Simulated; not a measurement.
## Single-point calculation of NiO₂

The run: single-point calculation of NiO₂ (slab, 6 atoms in the cell). Method and program: DFT PBE+D3(BJ), scalar-relativistic, plane waves, PAW, no spin polarisation.

The structure derives from an entry of the Crystallography Open Database. Figures and captions count atoms from 1; the log counts them from 0 in places.

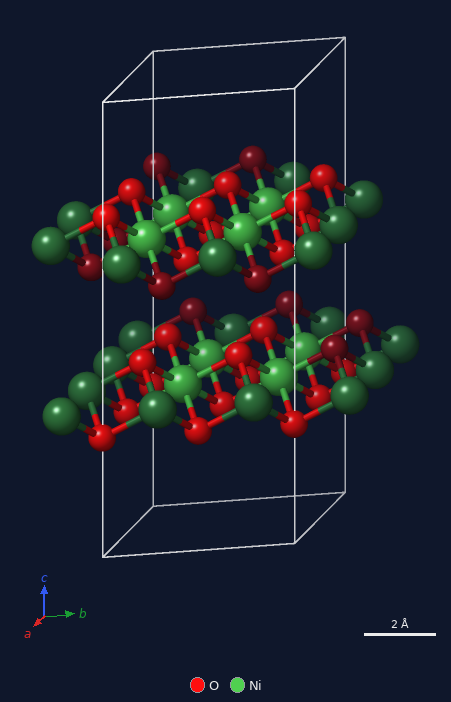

*The input geometry (ball-and-stick view of the 2 × 2 repeat of the cell, with the vacuum cut short, seen slightly off an axis; neighbours outside the cell are drawn fainter).*

Near neighbours in the crystal (not all of them lie inside the picture): O has 3 Ni at 1.88 Å; Ni has 6 O at 1.88 Å.

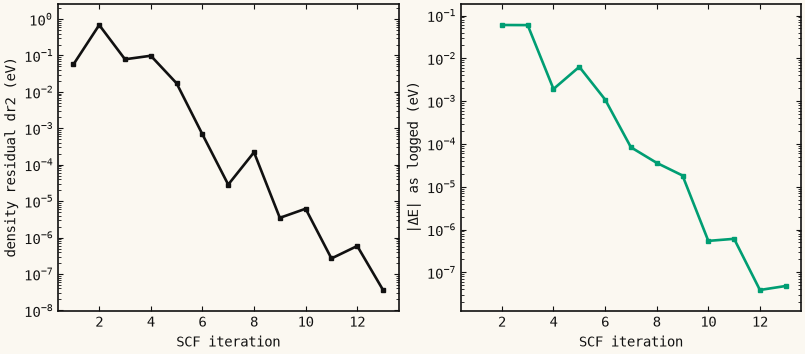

*Convergence of the self-consistent field: density residual dr2 and size of the energy change against the SCF iteration.*

The residual falls unevenly and jumps up by a factor of two or more 3 times on the way down.

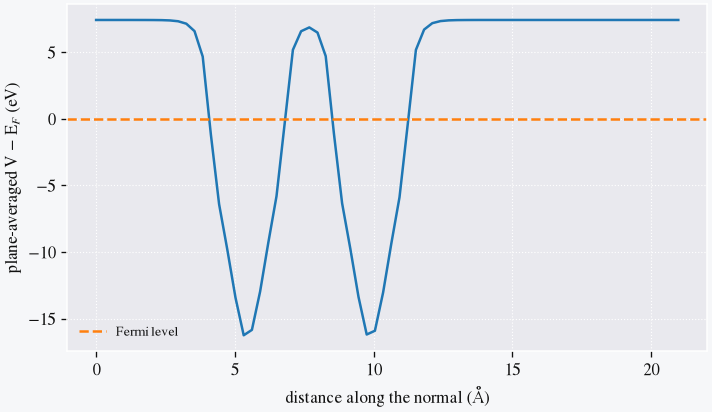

*Plane average of the electrostatic potential energy of an electron across the cell, from the Fermi level.*

The vacuum level lies 7.43 eV above the Fermi level.

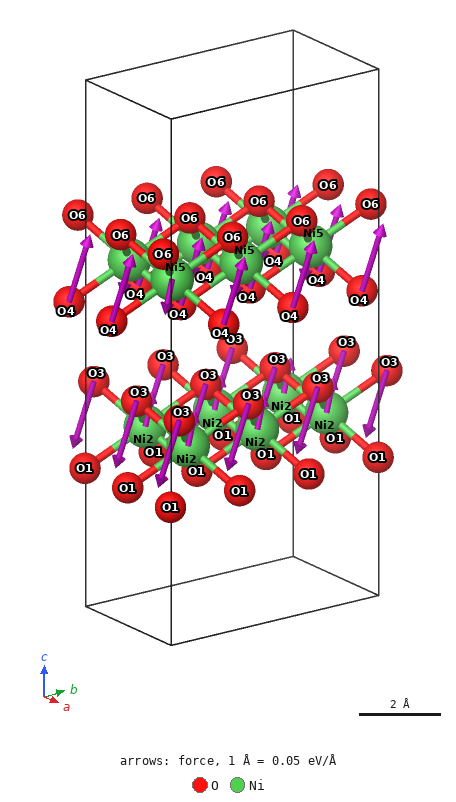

*Forces on the atoms as pink arrows (ball-and-stick view of the 2 × 3 repeat of the cell, with the vacuum cut short, seen slightly off an axis; bonded neighbours outside the cell are drawn too; atoms are numbered from 1 in the order of the input).*

The largest act on O3, O4 (0.09 eV/Å); Ni2, Ni5 (0.05 eV/Å). The geometry is not a stationary point of this energy.

The input and output of the run follow.

Input file
```yaml
crystal:
  lattice:
    - [2.81117583, 0.0, 0.0]
    - [-1.405587915, 2.4345370124, 0.0]
    - [0.0, 0.0, 21.2823426059]
  atoms:
    - { symbol: O, position: [0.9966340669, 0.9932681338, 0.2114428888] }
    - { symbol: Ni, position: [0.3299656456, 0.6599312913, 0.2558734136] }
    - { symbol: O, position: [0.6632972244, 0.3265944488, 0.3003039384] }
    - { symbol: O, position: [1.1632972244, 0.6599277821, 0.4201215754] }
    - { symbol: Ni, position: [0.4966288031, 0.3265909396, 0.4645521002] }
    - { symbol: O, position: [0.8299603819, -0.0067459029, 0.508982625] }
basis:
  ecutwfc: 420
kpoints:
  mp_grid: { grid: [12, 12, 1] }
hamiltonian:
  xc: pbe
  dispersion: d3bj
scf:
  occupations: { method: gaussian, width: 0.05 }
output:
  forces: true
  eigenvalues: true
efield:
  axis: 3
  dipole_correction: true
  ramp_width: 0.04
```

Run as:
```bash
dft run input.yaml --threads 1 --pin off --max-ram 3072MiB --backend cpu --events-out ev --progress --plain --runs-dir out
```

The program's output
```
Engine: dft, x86_64-unknown-linux-gnu
Pseudopotentials: kind: paw
Pseudopotential: O, paw, valence charge 6, recommended cutoff 420 eV (normal), O.paw
Pseudopotential: Ni, paw, valence charge 18, recommended cutoff 420 eV (normal), Ni.paw
Functional definition: PBE
  parameter kappa = 0.804
  parameter beta = 0.06672455060314922
  exchange = pbe_x(kappa = kappa, mu = beta*pi^2/3)
  correlation = pbe_c(beta = beta)
Crystal: 6 atoms, lattice volume = 145.654 Å³
Basis set: ecut = 420 eV, 2891 PW (Γ), exchange–correlation on 40×40×288 points (8 copies of the dense FFT grid, shifted against one another)
Bands: 36, of which v1, the nominal top of the filled ones, is band 30 counted from 1 (29 counted from 0)
Symmetry: 1 space group operations
k-points: 74 of 144 (time reversal used)
Non-local potential: O, projectors of the file, l = 0: 2, l = 1: 2, l = 2: 1
Non-local potential: Ni, projectors of the file, l = 0: 3, l = 1: 2, l = 2: 3, l = 3: 1
PAW form: soft (Blöchl's): semilocal exchange-correlation on the pseudo side does not see the compensation charge
PAW one-centre angular grid: O, 110 points (default); XC on 64 Gauss nodes
PAW one-centre angular grid: Ni, 590 points (default); XC on 64 Gauss nodes
Initial density: superposition of atomic densities (neutral atoms: chi_scale 0, normalization atom), corrected by the library's trained network
Initial wavefunctions: pseudopotential atomic-orbital guess
Functional: x = pbe(κ = 0.804, μ = 0.2195149727645171), c = pbe(β = 0.06672455060314922)
SCF iter   1: F=—  HF=-13944.270187 eV  |F-HF|=—  |Δ(HF+E_count)|=         —  Δρ=7.80e-3  dr2=5.66e-2  ethr=1.77e-3  p=0.000 e·Å  D=1.64e-5 V/Å  ΔV_dip=-0.00 eV  dr2_dipole=2.88e-10  V_vac-E_F(+/−)=7.24/7.24 eV  ⟨swp⟩=8.6  Hψ=12943  notcnv=0
efield: sawtooth ramp at fractional position 0.8402 (placed from the atoms, in the widest stretch of the axis that holds none; the zero of the levels goes with the place), width 0.0400; the density the first Hamiltonian is built on has a dipole p = 0.000 e·Å; the dipole correction subtracts the counter field D = 1.64e-5 V/Å, which shifts the + side's vacuum level by -0.00 eV against the − side's; the planar-averaged density in the ramp window peaks in size at 3.6e-5 e/Å³
preconditioner: auto → none  [insulator: Δε(μ)=1.099 eV  Ē_g=10.362 eV  σ=0.050 eV  W_gap=1.00  n_scr=14 (ndim 8)  ℏωp=20.4 eV  f_vac=0.602  D(μ)=0.00/eV (n_scr^D=0)  ε∞_Penn≈4.9]
SCF iter   2: F=—  HF=-13944.330247 eV  |F-HF|=—  |Δ(HF+E_count)|=   6.01e-2  Δρ=2.28e-2  dr2=6.87e-1  ethr=9.43e-5  p=0.000 e·Å  D=3.04e-6 V/Å  ΔV_dip=-0.00 eV  dr2_dipole=1.71e-9  V_vac-E_F(+/−)=7.47/7.47 eV  ⟨swp⟩=3.6  Hψ=7270  notcnv=0  defer=148
SCF iter   3: F=—  HF=-13944.270550 eV  |F-HF|=—  |Δ(HF+E_count)|=   5.97e-2  Δρ=5.43e-3  dr2=7.86e-2  ethr=9.43e-5  p=-0.000 e·Å  D=-4.73e-6 V/Å  ΔV_dip=0.00 eV  dr2_dipole=3.23e-9  V_vac-E_F(+/−)=7.46/7.46 eV  ⟨swp⟩=3.0  Hψ=4631  notcnv=0  defer=148
SCF iter   4: F=—  HF=-13944.272470 eV  |F-HF|=—  |Δ(HF+E_count)|=   1.92e-3  Δρ=6.31e-3  dr2=9.83e-2  ethr=9.43e-5  p=0.000 e·Å  D=1.14e-5 V/Å  ΔV_dip=-0.00 eV  dr2_dipole=2.23e-11  V_vac-E_F(+/−)=7.29/7.29 eV  ⟨swp⟩=2.0  Hψ=3841  notcnv=0  defer=148
SCF iter   5: F=—  HF=-13944.266136 eV  |F-HF|=—  |Δ(HF+E_count)|=   6.33e-3  Δρ=2.81e-3  dr2=1.72e-2  ethr=9.43e-5  p=0.000 e·Å  D=1.77e-5 V/Å  ΔV_dip=-0.00 eV  dr2_dipole=1.13e-9  V_vac-E_F(+/−)=7.37/7.37 eV  ⟨swp⟩=2.0  Hψ=2822  notcnv=0  defer=148
SCF iter   6: F=—  HF=-13944.265041 eV  |F-HF|=—  |Δ(HF+E_count)|=   1.09e-3  Δρ=5.47e-4  dr2=6.84e-4  ethr=2.87e-5  p=-0.000 e·Å  D=-5.81e-5 V/Å  ΔV_dip=0.00 eV  dr2_dipole=3.32e-7  V_vac-E_F(+/−)=7.41/7.41 eV  ⟨swp⟩=1.3  Hψ=2560  notcnv=0  defer=148
SCF iter   7: F=—  HF=-13944.264958 eV  |F-HF|=—  |Δ(HF+E_count)|=   8.36e-5  Δρ=1.12e-4  dr2=2.85e-5  ethr=1.14e-6  p=0.000 e·Å  D=3.04e-4 V/Å  ΔV_dip=-0.01 eV  dr2_dipole=6.40e-6  V_vac-E_F(+/−)=7.42/7.43 eV  ⟨swp⟩=2.1  Hψ=3856  notcnv=0  defer=148
SCF iter   8: F=—  HF=-13944.264994 eV  |F-HF|=—  |Δ(HF+E_count)|=   3.61e-5  Δρ=2.68e-4  dr2=2.20e-4  ethr=4.75e-8  p=-0.001 e·Å  D=-7.94e-4 V/Å  ΔV_dip=0.02 eV  dr2_dipole=5.27e-5  V_vac-E_F(+/−)=7.44/7.42 eV  ⟨swp⟩=3.2  Hψ=5599  notcnv=0  defer=148
SCF iter   9: F=—  HF=-13944.264976 eV  |F-HF|=—  |Δ(HF+E_count)|=   1.83e-5  Δρ=5.00e-5  dr2=3.48e-6  ethr=4.75e-8  p=-0.000 e·Å  D=-6.41e-5 V/Å  ΔV_dip=0.00 eV  dr2_dipole=4.18e-7  V_vac-E_F(+/−)=7.43/7.43 eV  ⟨swp⟩=2.2  Hψ=3351  notcnv=0  defer=148
SCF iter  10: F=—  HF=-13944.264976 eV  |F-HF|=—  |Δ(HF+E_count)|=   5.43e-7  Δρ=7.47e-5  dr2=6.20e-6  ethr=5.81e-9  p=-0.000 e·Å  D=-1.97e-6 V/Å  ΔV_dip=0.00 eV  dr2_dipole=7.45e-9  V_vac-E_F(+/−)=7.43/7.43 eV  ⟨swp⟩=2.3  Hψ=4029  notcnv=0  defer=148
SCF iter  11: F=—  HF=-13944.264976 eV  |F-HF|=—  |Δ(HF+E_count)|=   6.07e-7  Δρ=1.57e-5  dr2=2.67e-7  ethr=5.81e-9  p=0.000 e·Å  D=6.99e-6 V/Å  ΔV_dip=-0.00 eV  dr2_dipole=9.94e-13  V_vac-E_F(+/−)=7.43/7.43 eV  ⟨swp⟩=2.0  Hψ=3036  notcnv=0  defer=148
SCF iter  12: F=—  HF=-13944.264976 eV  |F-HF|=—  |Δ(HF+E_count)|=   3.87e-8  Δρ=1.87e-5  dr2=5.88e-7  ethr=1.67e-10  p=0.000 e·Å  D=1.07e-5 V/Å  ΔV_dip=-0.00 eV  dr2_dipole=4.15e-13  V_vac-E_F(+/−)=7.43/7.43 eV  ⟨swp⟩=15.3  Hψ=13633  notcnv=0
SCF iter  13: F=-13944.264976 eV  HF=-13944.264976 eV  |F-HF|=3.07e-8  |Δ(HF+E_count)|=   4.80e-8  Δρ=5.10e-6  dr2=3.64e-8  ethr=1.67e-10  p=0.000 e·Å  D=1.19e-5 V/Å  ΔV_dip=-0.00 eV  dr2_dipole=1.91e-12  V_vac-E_F(+/−)=7.43/7.43 eV  ⟨swp⟩=4.9  Hψ=11788  notcnv=0
SCF 1 converged in 13 iterations: F = -13944.264976 eV  dr2 = 3.64e-8
  greatest PAW one-centre occupation: 1.000 electrons in one spin orbital (limit 2), on the Ni atom at site 4 (counted from 0), in its partial waves of l = 0
SCF converged after 13 iterations
Free energy (F): -13944.264976 eV
Harris-Foulkes:  -13944.264976 eV  (|F-HF|=3.07e-8)
Internal energy: -13944.264976 eV  (E = F + TS)
E sigma→0 (E₀):  -13944.264976 eV
Fermi energy:    -0.874940 eV
Dipole field:    D = 0.000010 V/Å  (p = 0.000008 e·Å, saw-weighted, corrected)
Work function:   Φ+ = 7.4273 eV   Φ− = 7.4275 eV
Levels:          The Fermi level and band energies are counted from a zero that moves with the ramp; work functions are not
--- Per-component energies (eV) ---
  E_band       = -1525.528948
  E_kinetic    = 1246.657595
  E_local      = -76413.141445  (includes V_loc(G=0)·N_el)
  E_nonlocal   = 1444.203286
  E_hartree    = 36969.697929
  E_xc         = -461.890398
  E_vxc        = -591.542370  (∫ρ·V_xc dr)
  E_paw        = -3868.329981  (= ΣΔE_a)
  E_vpaw       = -1151.079704  (= ΣTr[D̂ρ^β])
  E_aug_tail   = 0.009662  (compensation charges beyond the density's cutoff)
  E_efield     = 0.000000  (sawtooth field / dipole correction)
  E_vefield    = 0.000000  (∫n·V_field dr)
  E_ewald      = 27139.310373
  E_disp       = -0.781997  (pairwise vdW)
  E_smearing   = -0.000000  (= −TS)
  E_closure    = -0.000000  (closes the sum)
  Σ components = -13944.264976   (vs F -13944.264976, Δ=0.00e0)
--- Forces (eV/Å), atoms counted from 1 ---
  atom   1  O     -0.00523537    -0.00570043    -0.00564826
  atom   2  Ni     0.00233728     0.00876662     0.04518204
  atom   3  O     -0.02218542    -0.01932091    -0.08796239
  atom   4  O      0.02218534     0.01932083     0.08796064
  atom   5  Ni    -0.00233748    -0.00876676    -0.04519919
  atom   6  O      0.00523551     0.00570056     0.00566013
  max |Σ_I F_I| component: 7.03e-6 eV/Å
--- Band table (eV; the first three rows and the last of 74) ---
  k-point 0: bands = ["-105.5733", "-105.5732", "-66.0065", "-66.0065", "-66.0049", "-66.0048", "-65.7290", "-65.7290", "-20.9235", "-20.8363", "-18.6748", "-18.5294", "-7.0125", "-6.8133", "-6.8068", "-6.8059", "-6.7988", "-6.5362", "-3.4843", "-3.4823", "-3.4823", "-3.4821", "-3.1345", "-2.4898", "-2.4665", "-2.4612", "-2.4392", "-2.3696", "-1.6987", "-1.5161", "0.8299", "0.8434", "0.8544", "0.8692", "5.8327", "6.0174"]
  k-point 1: bands = ["-105.5730", "-105.5730", "-66.0091", "-66.0091", "-66.0062", "-66.0062", "-65.7286", "-65.7285", "-20.8340", "-20.7479", "-18.6748", "-18.5356", "-6.9692", "-6.8582", "-6.8204", "-6.7525", "-6.7469", "-6.4402", "-3.7830", "-3.7604", "-3.6775", "-3.6718", "-2.9513", "-2.6218", "-2.5954", "-2.3376", "-2.3222", "-2.2500", "-1.6402", "-1.4320", "0.6103", "0.6343", "0.7911", "0.8045", "6.0573", "6.2142"]
  k-point 2: bands = ["-105.5722", "-105.5722", "-66.0177", "-66.0177", "-66.0086", "-66.0085", "-65.7273", "-65.7273", "-20.5785", "-20.4962", "-18.6784", "-18.5562", "-7.0650", "-6.9379", "-6.6057", "-6.5926", "-6.5859", "-6.2039", "-4.5564", "-4.5184", "-4.0285", "-4.0182", "-2.8184", "-2.7504", "-2.5149", "-2.1777", "-2.1615", "-2.0397", "-1.6458", "-1.4285", "0.0662", "0.1651", "0.6824", "0.7003", "6.6541", "6.7650"]
  k-point 73: bands = ["-105.5690", "-105.5690", "-66.0542", "-66.0542", "-66.0166", "-66.0165", "-65.7221", "-65.7221", "-19.1043", "-19.0280", "-18.9806", "-18.9286", "-7.9950", "-7.8800", "-6.1303", "-6.1008", "-6.0560", "-5.9618", "-5.2477", "-5.0001", "-4.1279", "-4.0662", "-3.2280", "-3.1544", "-3.1197", "-3.1189", "-3.0307", "-3.0117", "-2.4511", "-2.4289", "0.0968", "0.3148", "0.7155", "0.7725", "10.6939", "11.0620"]
```

Summary

- outcome: converged
- electrons treated: 60
- free energy: −13944.2650 eV
- work function, top face: 7.43 eV
- work function, bottom face: 7.43 eV
- Fermi energy: −0.875 eV
- gap on the k-point mesh: 1.06 eV
- work function (upper face): 7.43 eV
- largest force (length of the vector): 0.093 eV/Å
- hardware: 1 thread of Intel Xeon (Sapphire Rapids), 16 GiB of memory available, shared host
- wall time: 44 s
- peak memory: 0.59 GiB
